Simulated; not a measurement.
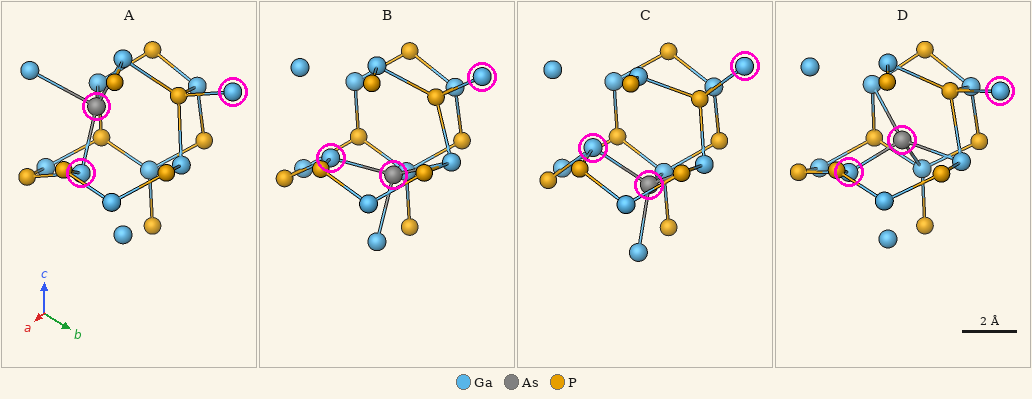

4 geometries from a converged minimum-energy path of a defect cell of composition Ga₆AsP₄ (11 atoms in the cell), shuffled. Style: ball-and-stick. Shown: the atoms within 4.9 Å of the middle of the path, slightly off an axis. The atoms that move most are ringed. Bonds to atoms that aren't drawn are left out.

The calculation used DFT PBE, scalar-relativistic, plane waves, PAW. Settings: plane-wave cutoff 420 eV; k-point mesh 2 × 3 × 3; Gaussian smearing 0.02 eV; 5 movable images; climbing image.

Which frame is the top of the path?

Answer. D. In order along the path, whose images run from 0 to 6: C (image 0, 0.00 eV), B (image 1, +0.20 eV), D (image 3, +1.35 eV), A (image 5, +0.50 eV). The As atom travels furthest, 3.88 Å from end to end, along [0 −1 1], on a path that bends up to 0.69 Å away from the straight line. At the highest image its nearest neighbour (Ga) is 2.42 Å away, against 2.46 Å at the start, and the surrounding atoms stand up to 0.69 Å off the mean of their end positions.

Limits of the set-up: the k-point mesh is coarse for a cell with partly filled bands; the periodic images lie only 6.4 Å apart, so the values are limited by the cell's size.

Run time: a run of the PBE path search behind this (11 atoms in its input) took 5.3 min of wall time on 4 threads of Intel Xeon 6975P-C (Granite Rapids), with a peak memory of 1.5 GiB. The command was `dft run input.yaml --threads 4 --pin off --max-ram 8192MiB --backend cpu --events-out ev --progress --plain --runs-dir out`. The host was shared, so the time is rough. The program was a development build.
